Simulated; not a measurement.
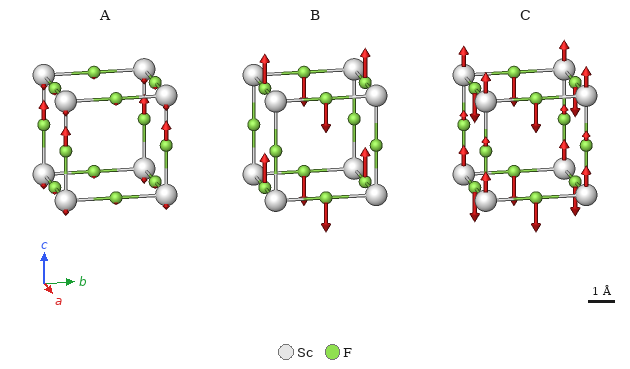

Modes of a crystal of ScF3, space group Pm-3m (No. 221), at the zone centre (one member of each degenerate set). Displacements are drawn as red arrows; their common scale and sign are arbitrary. Style: ball-and-stick. Shown: the cell of the calculation, slightly off an axis.

Computed with an electronic-structure code, DFT LDA, scalar-relativistic, plane waves, PAW.

Frequencies are those without the non-analytic (LO–TO) term.

Give the symmetry species and the selection rules of each.

Answer. A is T₁u, infrared-active by symmetry (488 cm⁻¹). B is T₂u, silent by symmetry (neither infrared- nor Raman-active) (124 cm⁻¹). C is T₁u, infrared-active by symmetry (187 cm⁻¹). The crystal has a centre of inversion, so no mode is both.

A run of the LDA phonon calculation behind this took 58 s of wall time on one thread of Arm Neoverse V1, with a peak memory of 0.63 GiB. The host was shared, so the time is rough. The program was a development build.
